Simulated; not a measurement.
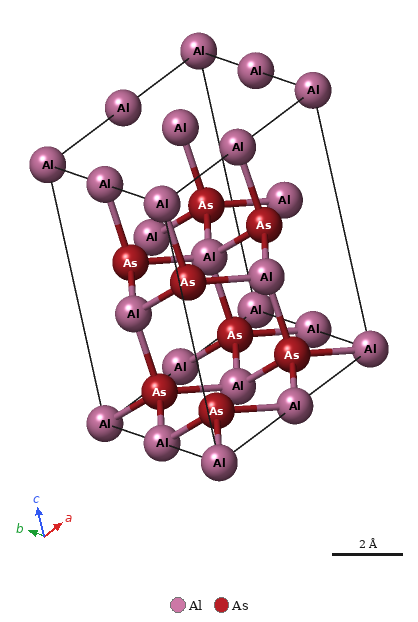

Figure 1. The structure as given in the input (ball-and-stick view of the cell of the calculation, seen slightly off an axis). An atom can appear more than once, as a periodic image. Near neighbours in the periodic cell (some may lie outside the picture): Al has 4 As at 2.48 to 2.49 Å; As has 3 Al at 2.49 Å; As has 4 Al at 2.48 Å.

Al7As8 (charge −1): geometry relaxation (part 1 of 2)

- system: Al7As8 (defect cell, 15 atoms in the cell, total charge −1)
- method: DFT PBE, scalar-relativistic, plane waves, PAW, spin-polarised

The structure derives from a Materials Project entry. It belongs to a series of runs on one base structure; here: Al vacancy (site a), charge -1, atoms relaxed at the host's cell.

## Input
```yaml
crystal:
  lattice:
    - [0.0, 5.7279123196, -5.7279123196]
    - [5.7279123196, 5.7279123196, 0.0]
    - [5.7279123196, 0.0, -5.7279123196]
  atoms:
    - { symbol: Al, position: [-0.0002090213, 0.5002090213, 0.4997909787] }
    - { symbol: Al, position: [0.5002090213, -0.0002090213, 0.4997909787] }
    - { symbol: Al, position: [0.5002090213, 0.5002090213, 0.4997909787] }
    - { symbol: Al, position: [-0.0002090213, -0.0002090213, 1.0002090213] }
    - { symbol: Al, position: [-0.0002090213, 0.5002090213, 1.0002090213] }
    - { symbol: Al, position: [0.5002090213, -0.0002090213, 1.0002090213] }
    - { symbol: Al, position: [0.5, 0.5, 1.0] }
    - { symbol: As, position: [0.1240831169, 0.1240831169, 0.1277506493], spin: 0.5 }
    - { symbol: As, position: [0.1250551394, 0.6249816202, 0.1249816202] }
    - { symbol: As, position: [0.6249816202, 0.1250551394, 0.1249816202] }
    - { symbol: As, position: [0.6249816202, 0.6249816202, 0.1249816202] }
    - { symbol: As, position: [0.1240831169, 0.1240831169, 0.6240831169], spin: 0.5 }
    - { symbol: As, position: [0.1240831169, 0.6277506493, 0.6240831169], spin: 0.5 }
    - { symbol: As, position: [0.6277506493, 0.1240831169, 0.6240831169], spin: 0.5 }
    - { symbol: As, position: [0.6249816202, 0.6249816202, 0.6250551394] }
  host:
    lattice:
      - [0.0, 2.8639561598, 2.8639561598]
      - [2.8639561598, 0.0, 2.8639561598]
      - [2.8639561598, 2.8639561598, 0.0]
    atoms:
      - { symbol: Al, position: [0.0, 0.0, 0.0] }
      - { symbol: As, position: [0.75, 0.75, 0.75] }
total_charge: -1
basis:
  ecutwfc: 420
  xc_grid: 2
kpoints:
  mp_grid: { grid: [3, 3, 3], shift: [0.0, 0.0, 0.0] }
hamiltonian:
  xc: pbe
scf:
  occupations: { method: gaussian, width: 0.01 }
output:
  forces: true
  stress: false
  eigenvalues: true
  populations: true
  charged_corrections:
    defect_position: [0.0, 0.0, 0.5]
    epsilon: [[11.5641, 0.0, 0.0], [0.0, 11.5641, 0.0], [0.0, 0.0, 11.5641]]
  write_density: true
  write_potential: true
  elf: true
  volumetric_format: npy
magnetization:
  spin_polarized: true
relax:
  adjacent_minimum: "off"
  f_tol: 0.025
  max_steps: 45
```

Hardware: 4 threads of AMD EPYC (Zen 3), 189 GiB of memory available, shared host.

Launch command:
```bash
dft run input.yaml --threads 4 --pin off --max-ram 10240MiB --backend cpu --events-out ev --progress --plain --runs-dir out
```

## What the program printed
```
Engine: dft, x86_64-unknown-linux-gnu
Pseudopotentials: kind: paw
Pseudopotential: Al, paw, valence charge 3, recommended cutoff 420 eV (normal), Al.paw
Pseudopotential: As, paw, valence charge 15, recommended cutoff 420 eV (normal), As.paw
Functional definition: PBE
  parameter kappa = 0.804
  parameter beta = 0.06672455060314922
  exchange = pbe_x(kappa = kappa, mu = beta*pi^2/3)
  correlation = pbe_c(beta = beta)
Crystal: 15 atoms, lattice volume = 375.854 Å³
Basis set: ecut = 420 eV, 7391 PW (Γ), exchange–correlation on 120×120×120 points (8 copies of the dense FFT grid, shifted against one another)
Bands: 87, of which v1, the nominal top of the filled ones, is band 71 counted from 1 (70 counted from 0)
Symmetry: 24 space group operations
Space group: F-43m (ITA 216), of the structure as read, at distance tolerance 7.2e-5 Å
Magnetic group: BNS 216.74 (UNI 1576), of the structure as read, at distance tolerance 7.2e-5 Å
k-points: 4 of 27 (time reversal used)
Non-local potential: Al, projectors of the file, l = 0: 2, l = 1: 2, l = 2: 1
Non-local potential: As, projectors of the file, l = 0: 2, l = 1: 2, l = 2: 3, l = 3: 1
PAW form: soft (Blöchl's): semilocal exchange-correlation on the pseudo side does not see the compensation charge
PAW one-centre angular grid: Al, 110 points (default); XC on 64 Gauss nodes
PAW one-centre angular grid: As, 590 points (default); XC on 64 Gauss nodes
Initial density: superposition of atomic densities (chi_scale 0.1, normalization cell)
Starting moments: Σ|m| = 2 μB on 4 of 15 sites
Initial wavefunctions: pseudopotential atomic-orbital guess
Functional: x = pbe(κ = 0.804, μ = 0.2195149727645171), c = pbe(β = 0.06672455060314922)
iter 1 solved again at ethr=2.69e-3 eV; its pass at ethr=3.10e-3 eV (dr2=3.82e0 eV) is discarded
SCF iter   1: F=—  HF=-42610.417544 eV  |F-HF|=—  |Δ(HF+E_count)|=         —  Δρ=2.87e-2 (↑2.87e-2 ↓2.16e-2)  dr2=3.83e0  dr2_m=1.21e0  M=0.593 μB ∫|m|=0.620 μB  β_m=0.30  ethr=2.69e-3  ⟨swp⟩=1.5  Hψ=3455  notcnv=0
preconditioner: auto → Resta (q_TF=auto, 2.320 Å⁻¹)  ε∞=4.4  [insulator: Δε(μ)=0.030 eV  Ē_g=8.192 eV  σ=0.010 eV  W_gap=0.67  n_scr=64 (ndim 8)  ℏωp=15.1 eV  f_vac=0.000  D(μ)=22.88/eV (n_scr^D=258)  ε∞_Penn≈4.4]
spin=Collinear: Resta preconditioning applied to the charge; magnetization (m = ρ↑ − ρ↓) channel mixes plain (no charge-response kernel on spin).
SCF iter   2: F=—  HF=-42610.224617 eV  |F-HF|=—  |Δ(HF+E_count)|=   1.93e-1  Δρ=2.07e-2 (↑2.07e-2 ↓1.59e-2)  dr2=2.22e0  dr2_m=5.99e-1  M=0.593 μB ∫|m|=0.617 μB  β_m=0.30  ethr=2.69e-3  ⟨swp⟩=1.0  Hψ=696  notcnv=0
SCF iter   3: F=—  HF=-42609.865042 eV  |F-HF|=—  |Δ(HF+E_count)|=   3.60e-1  Δρ=9.98e-3 (↑8.83e-3 ↓9.98e-3)  dr2=4.44e-2  dr2_m=2.94e-1  M=0.593 μB ∫|m|=0.614 μB  β_m=0.30  ethr=1.57e-3  ⟨swp⟩=3.2  Hψ=1070  notcnv=0
SCF iter   4: F=—  HF=-42609.889152 eV  |F-HF|=—  |Δ(HF+E_count)|=   2.41e-2  Δρ=6.94e-3 (↑6.29e-3 ↓6.94e-3)  dr2=2.41e-2  dr2_m=1.45e-1  M=0.593 μB ∫|m|=0.613 μB  β_m=0.30  ethr=3.13e-5  ⟨swp⟩=2.5  Hψ=1114  notcnv=0  defer=75
SCF iter   5: F=—  HF=-42609.914024 eV  |F-HF|=—  |Δ(HF+E_count)|=   2.49e-2  Δρ=4.63e-3 (↑4.53e-3 ↓4.63e-3)  dr2=2.31e-3  dr2_m=7.19e-2  M=0.593 μB ∫|m|=0.613 μB  β_m=0.30  ethr=1.70e-5  ⟨swp⟩=3.0  Hψ=958  notcnv=0  defer=75
SCF iter   6: F=—  HF=-42609.920563 eV  |F-HF|=—  |Δ(HF+E_count)|=   6.54e-3  Δρ=3.23e-3 (↑3.23e-3 ↓3.21e-3)  dr2=9.46e-4  dr2_m=3.56e-2  M=0.593 μB ∫|m|=0.613 μB  β_m=0.30  ethr=1.62e-6  ⟨swp⟩=2.0  Hψ=886  notcnv=0  defer=75
Mixer restart at iter 6: flushing history
spin-set hold released at iteration 6 (site moments contracting): the magnetisation degrees of freedom join the quasi-Newton model from the next iteration; the mixer history was flushed
SCF iter   7: F=—  HF=-42609.923328 eV  |F-HF|=—  |Δ(HF+E_count)|=   2.76e-3  Δρ=2.27e-3 (↑2.27e-3 ↓2.26e-3)  dr2=5.58e-4  dr2_m=1.76e-2  M=0.593 μB ∫|m|=0.613 μB  β_m=0.65  ethr=6.66e-7  ⟨swp⟩=2.1  Hψ=754  notcnv=0  defer=75
SCF iter   8: F=—  HF=-42609.926477 eV  |F-HF|=—  |Δ(HF+E_count)|=   3.15e-3  Δρ=5.40e-5 (↑5.40e-5 ↓5.20e-5)  dr2=4.44e-5  dr2_m=4.44e-6  M=0.594 μB ∫|m|=0.614 μB  β_m=0.82  ethr=3.93e-7  ⟨swp⟩=2.0  Hψ=1082  notcnv=0  defer=75
SCF iter   9: F=—  HF=-42609.926644 eV  |F-HF|=—  |Δ(HF+E_count)|=   1.67e-4  Δρ=2.49e-5 (↑2.49e-5 ↓2.49e-5)  dr2=1.28e-5  dr2_m=6.63e-7  M=0.595 μB ∫|m|=0.615 μB  β_m=0.91  ethr=1.10e-8  ⟨swp⟩=14.8  Hψ=6046  notcnv=0
SCF iter  10: F=—  HF=-42609.926664 eV  |F-HF|=—  |Δ(HF+E_count)|=   1.98e-5  Δρ=6.85e-6 (↑6.85e-6 ↓6.76e-6)  dr2=9.70e-7  dr2_m=3.31e-8  M=0.596 μB ∫|m|=0.616 μB  β_m=0.83  ethr=9.04e-9  ⟨swp⟩=10.5  Hψ=5601  notcnv=0
SCF iter  11: F=-42609.926664 eV  HF=-42609.926664 eV  |F-HF|=4.64e-8  |Δ(HF+E_count)|=   3.21e-7  Δρ=3.13e-6 (↑3.13e-6 ↓3.12e-6)  dr2=1.64e-7  dr2_m=1.68e-8  M=0.597 μB ∫|m|=0.616 μB  ethr=6.83e-10  ⟨swp⟩=9.0  Hψ=4637  notcnv=0
SCF 1 converged in 11 iterations: F = -42609.926664 eV  dr2 = 1.64e-7
  Residual-converged pass: ⟨swp⟩=1.1  Hψ=730  notcnv=0  max |occ|·‖R‖ = 6.7e-9 eV (tolerance 1.0e-8 eV)  dr2=1.64e-7  dr2_m=1.68e-8  dr2_onsite=1.95e-7  max |Δocc| = 3.5e-11
  greatest PAW one-centre occupation: 0.999 electrons in one spin orbital (limit 2), on the As atom at site 7 (counted from 0), in its partial waves of l = 2
relax step   1: F+E_penalty+E_count = -42609.92666413 eV  Δ(F+E_penalty+E_count) = +0.000e0 eV  max|allowed force component| = 5.063e-1 eV/Å  Δτ_max = 0.0000 Å  (11 SCF iters, dr2 threshold 1.56e-5 eV, accepted)
Initial density: handed on by an earlier stage of this run
Starting moments: Σ|m| = 2 μB on 4 of 15 sites; this step starts from the density that it was given
Initial wavefunctions: those handed on with the density
iter 1 solved again at ethr=1.20e-4 eV; its pass at ethr=3.10e-3 eV (dr2=1.70e-1 eV) is discarded
SCF iter   1: F=—  HF=-42610.039678 eV  |F-HF|=—  |Δ(HF+E_count)|=         —  Δρ=7.46e-3 (↑7.46e-3 ↓4.81e-3)  dr2=1.70e-1  dr2_m=1.16e-1  M=0.593 μB ∫|m|=0.608 μB  β_m=0.30  ethr=1.20e-4  ⟨swp⟩=1.4  Hψ=2308  notcnv=0  defer=72
preconditioner: auto → Resta (q_TF=auto, 2.320 Å⁻¹)  ε∞=4.5  [insulator: Δε(μ)=0.051 eV  Ē_g=8.032 eV  σ=0.010 eV  W_gap=0.67  n_scr=64 (ndim 8)  ℏωp=15.1 eV  f_vac=0.005  D(μ)=22.85/eV (n_scr^D=258)  ε∞_Penn≈4.5]
spin=Collinear: Resta preconditioning applied to the charge; magnetization (m = ρ↑ − ρ↓) channel mixes plain (no charge-response kernel on spin).
SCF iter   2: F=—  HF=-42610.051278 eV  |F-HF|=—  |Δ(HF+E_count)|=   1.16e-2  Δρ=5.26e-3 (↑5.26e-3 ↓3.49e-3)  dr2=8.96e-2  dr2_m=5.85e-2  M=0.593 μB ∫|m|=0.607 μB  β_m=0.65  ethr=1.20e-4  ⟨swp⟩=2.2  Hψ=677  notcnv=0  defer=72
SCF iter   3: F=—  HF=-42610.066726 eV  |F-HF|=—  |Δ(HF+E_count)|=   1.54e-2  Δρ=3.87e-4 (↑3.18e-4 ↓3.87e-4)  dr2=2.21e-3  dr2_m=7.20e-5  M=0.592 μB ∫|m|=0.607 μB  β_m=0.74  ethr=6.31e-5  ⟨swp⟩=3.1  Hψ=1130  notcnv=0  defer=74
SCF iter   4: F=—  HF=-42610.066689 eV  |F-HF|=—  |Δ(HF+E_count)|=   3.72e-5  Δρ=1.34e-4 (↑1.34e-4 ↓1.31e-4)  dr2=3.92e-4  dr2_m=5.59e-6  M=0.591 μB ∫|m|=0.607 μB  β_m=0.71  ethr=1.56e-6  ⟨swp⟩=2.4  Hψ=1435  notcnv=0  defer=71
SCF iter   5: F=—  HF=-42610.066616 eV  |F-HF|=—  |Δ(HF+E_count)|=   7.34e-5  Δρ=4.83e-5 (↑4.83e-5 ↓4.58e-5)  dr2=7.50e-5  dr2_m=1.18e-6  M=0.591 μB ∫|m|=0.606 μB  β_m=0.85  ethr=2.76e-7  ⟨swp⟩=2.0  Hψ=1190  notcnv=0  defer=71
iter 6 did not close the SCF: its close was put off for a magnetic moment that had not settled (scf_convergence_deferred on its scf_iter line)
SCF iter   6: F=-42610.066645 eV  HF=-42610.066643 eV  |F-HF|=1.97e-6  |Δ(HF+E_count)|=   2.78e-5  Δρ=1.83e-5 (↑1.51e-5 ↓1.83e-5)  dr2=5.95e-6  dr2_m=1.46e-7  M=0.590 μB ∫|m|=0.606 μB  β_m=0.90  ethr=1.13e-8  ⟨swp⟩=16.0  Hψ=6085  notcnv=0
SCF iter   7: F=-42610.066647 eV  HF=-42610.066647 eV  |F-HF|=1.85e-7  |Δ(HF+E_count)|=   3.62e-6  Δρ=4.75e-6 (↑4.75e-6 ↓4.30e-6)  dr2=3.56e-7  dr2_m=4.19e-9  M=0.590 μB ∫|m|=0.605 μB  ethr=4.19e-9  ⟨swp⟩=7.9  Hψ=4294  notcnv=0
SCF 2 converged in 7 iterations: F = -42610.066647 eV  dr2 = 3.56e-7
  greatest PAW one-centre occupation: 0.999 electrons in one spin orbital (limit 2), on the As atom at site 11 (counted from 0), in its partial waves of l = 2
relax step   2: F+E_penalty+E_count = -42610.06664729 eV  Δ(F+E_penalty+E_count) = -1.400e-1 eV  max|allowed force component| = 7.873e-2 eV/Å  Δτ_max = 0.1203 Å  (7 SCF iters, dr2 threshold 1.60e-5 eV, accepted)
SCF iter   1: F=—  HF=-42610.073372 eV  |F-HF|=—  |Δ(HF+E_count)|=         —  Δρ=1.25e-3 (↑1.25e-3 ↓8.02e-4)  dr2=4.12e-3  dr2_m=3.17e-3  M=0.593 μB ∫|m|=0.608 μB  β_m=0.30  ethr=3.58e-5  ⟨swp⟩=3.1  Hψ=1239  notcnv=0  defer=71
preconditioner: auto → Resta (q_TF=auto, 2.320 Å⁻¹)  ε∞=4.5  [insulator: Δε(μ)=0.082 eV  Ē_g=8.056 eV  σ=0.010 eV  W_gap=0.67  n_scr=64 (ndim 8)  ℏωp=15.1 eV  f_vac=0.005  D(μ)=22.87/eV (n_scr^D=258)  ε∞_Penn≈4.5]
spin=Collinear: Resta preconditioning applied to the charge; magnetization (m = ρ↑ − ρ↓) channel mixes plain (no charge-response kernel on spin).
SCF iter   2: F=—  HF=-42610.073803 eV  |F-HF|=—  |Δ(HF+E_count)|=   4.31e-4  Δρ=8.77e-4 (↑8.77e-4 ↓5.85e-4)  dr2=2.18e-3  dr2_m=1.60e-3  M=0.593 μB ∫|m|=0.609 μB  β_m=0.65  ethr=2.90e-6  ⟨swp⟩=1.8  Hψ=821  notcnv=0  defer=71
SCF iter   3: F=—  HF=-42610.074300 eV  |F-HF|=—  |Δ(HF+E_count)|=   4.97e-4  Δρ=5.76e-5 (↑4.61e-5 ↓5.76e-5)  dr2=5.07e-5  dr2_m=1.93e-6  M=0.593 μB ∫|m|=0.609 μB  β_m=0.76  ethr=1.53e-6  ⟨swp⟩=2.2  Hψ=1011  notcnv=0  defer=71
SCF iter   4: F=—  HF=-42610.074274 eV  |F-HF|=—  |Δ(HF+E_count)|=   2.55e-5  Δρ=1.95e-5 (↑1.95e-5 ↓1.94e-5)  dr2=7.93e-6  dr2_m=1.76e-7  M=0.593 μB ∫|m|=0.609 μB  β_m=0.74  ethr=3.57e-8  ⟨swp⟩=2.0  Hψ=1057  notcnv=0  defer=71
SCF iter   5: F=—  HF=-42610.074273 eV  |F-HF|=—  |Δ(HF+E_count)|=   9.85e-7  Δρ=7.13e-6 (↑7.13e-6 ↓6.62e-6)  dr2=1.45e-6  dr2_m=2.43e-8  M=0.593 μB ∫|m|=0.609 μB  β_m=0.79  ethr=5.58e-9  ⟨swp⟩=2.0  Hψ=1190  notcnv=0  defer=71
SCF iter   6: F=—  HF=-42610.074274 eV  |F-HF|=—  |Δ(HF+E_count)|=   4.47e-7  Δρ=2.36e-6 (↑2.25e-6 ↓2.36e-6)  dr2=1.14e-7  dr2_m=2.20e-9  M=0.593 μB ∫|m|=0.609 μB  β_m=0.89  ethr=1.02e-9  ⟨swp⟩=2.0  Hψ=1190  notcnv=0  defer=71
SCF iter   7: F=-42610.074274 eV  HF=-42610.074274 eV  |F-HF|=8.08e-9  |Δ(HF+E_count)|=   1.12e-7  Δρ=6.96e-7 (↑6.96e-7 ↓6.77e-7)  dr2=9.10e-9  dr2_m=5.28e-11  M=0.593 μB ∫|m|=0.609 μB  ethr=7.04e-11  ⟨swp⟩=13.5  Hψ=4093  notcnv=0
SCF 3 converged in 7 iterations: F = -42610.074274 eV  dr2 = 9.10e-9
  greatest PAW one-centre occupation: 0.999 electrons in one spin orbital (limit 2), on the As atom at site 13 (counted from 0), in its partial waves of l = 2
relax step   3: F+E_penalty+E_count = -42610.07427369 eV  Δ(F+E_penalty+E_count) = -7.626e-3 eV  max|allowed force component| = 5.442e-3 eV/Å  Δτ_max = 0.0196 Å  (7 SCF iters, accepted)
```

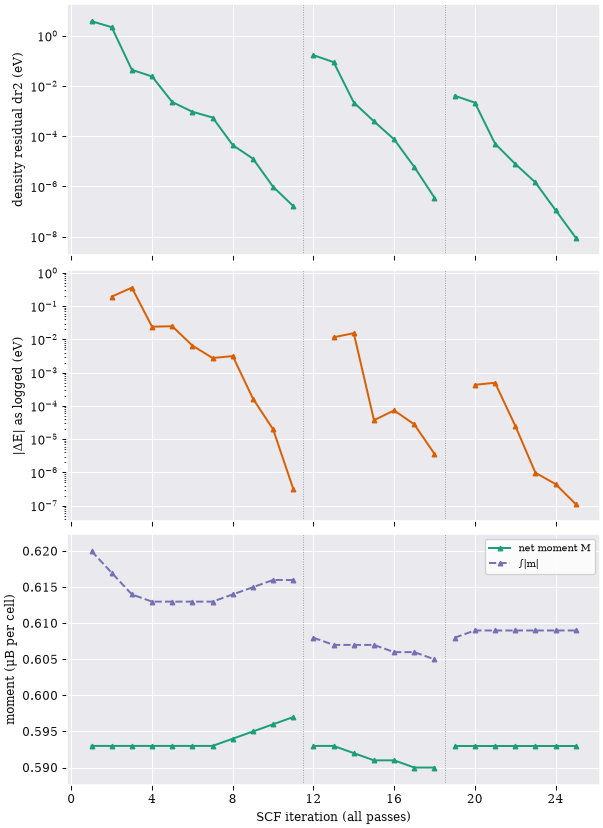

Figure 2. Convergence of the self-consistent field: density residual dr2, size of the energy change and magnetic moment against the SCF iteration. The dotted lines part the SCF passes of the relaxation: geometry steps, rejected trials and re-solves on a re-selected basis. The passes take 11, 7 and 7 iterations. The net moment stays at 0.6 μB per cell.

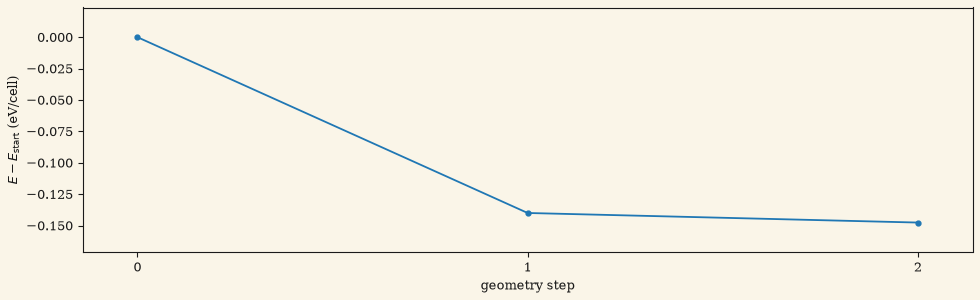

Figure 3. Progress of the relaxation, step by step (the first geometry is step 0 here and step 1 in the log).

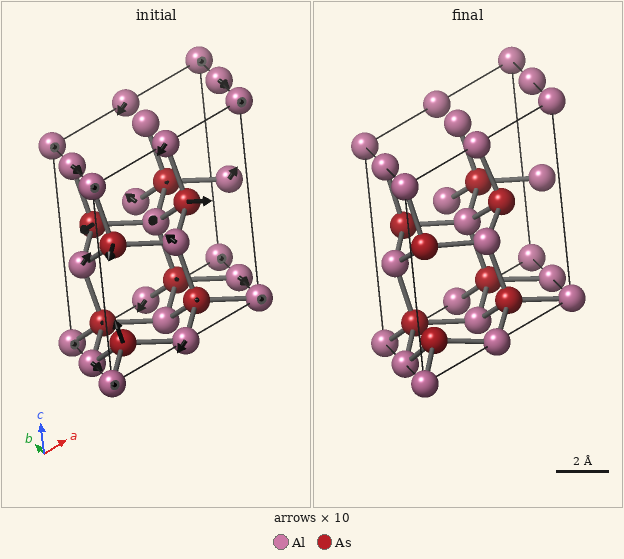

Figure 4. Before (left) and after (right) the relaxation, at one scale (ball-and-stick view of the cell of the calculation, seen slightly off an axis). The black arrows give the displacements, magnified 10 times. The largest moves, 0.10 Å, are those of As8, As12, As13 and As14. By element the largest moves are As 0.10 Å, Al 0.06 Å. The lattice vectors keep their values. Distances before and after: Al1–As15 2.479 → 2.510 Å, Al7–As10 2.480 → 2.493 Å, Al1–As12 2.488 → 2.492 Å. Among the angles that change: As8–Al6–As14 110.2° → 116.8°, Al1–As13–Al3 109.1° → 105.6°, As10–Al6–As11 109.6° → 106.8°. The energy falls by 0.148 eV per cell of the calculation in 2 geometry steps. The largest force component goes from 0.51 to 0.0054 eV/Å. (Atoms are counted from 1 in the order of the input.)

```
SCF converged after 7 iterations
Magnetization: 0.5926 μB (71.2963 up, 70.7037 down)
Absolute magnetization: 0.6032 μB (∫|ρ↑−ρ↓|, with the PAW one-centre terms)
Spin contamination: 0.0020 ħ² per cell (⟨S²⟩ above its minimum at these occupations)
Per-site moments (μB) at R_I (Å): [(0.00337088526985132, 1.0278635864470504), (0.0033708852698513276, 1.0278635864470504), (0.0033708852698513497, 1.0278635864470507), (0.003370885269851356, 1.02786358644705), (0.0033708852698513744, 1.02786358644705), (0.003370885269851419, 1.02786358644705), (0.0007198015691088347, 1.028448238259605), (0.066510737557267, 1.0278635864470502), (0.0034940936732143434, 1.0284482382596054), (0.0034940936732144206, 1.0284482382596052), (0.003494093673214368, 1.028448238259606), (0.06651073755726701, 1.02786358644705), (0.0665107375572668, 1.02786358644705), (0.06651073755726697, 1.02786358644705), (0.003494093673214456, 1.028448238259605)]
Free energy (F): -42610.074274 eV
Harris-Foulkes:  -42610.074274 eV  (|F-HF|=8.08e-9)
Internal energy: -42610.073131 eV  (E = F + TS)
E sigma→0 (E₀):  -42610.073702 eV
Entropy (-TS):   -0.001143 eV (-0.076 meV/atom)
Fermi energy:    5.723837 eV
--- Per-component energies (eV) ---
  E_band       = -2259.728735
  E_kinetic    = 984.457483
  E_local      = -17183.522631  (includes V_loc(G=0)·N_el)
  E_nonlocal   = -5291.596314
  E_hartree    = 9120.233964
  E_xc         = -913.490249
  E_vxc        = -838.606435  (∫ρ·V_xc dr)
  E_paw        = -17954.094163  (= ΣΔE_a)
  E_vpaw       = 1829.062712  (= ΣTr[D̂ρ^β])
  E_aug_tail   = 0.000054  (compensation charges beyond the density's cutoff)
  E_ewald      = -11372.061275
  E_smearing   = -0.001143  (= −TS)
  E_closure    = 0.000000  (closes the sum)
  E_deformation_potential = -11.827454  (in the stress; not in F)
  Σ components = -42610.074274   (vs F -42610.074274, Δ=0.00e0)
```

The PBE relaxation behind this (15 atoms in its input) took 63 s of wall time on 4 threads of AMD EPYC (Zen 3). The machine was shared, and the program was a development build.
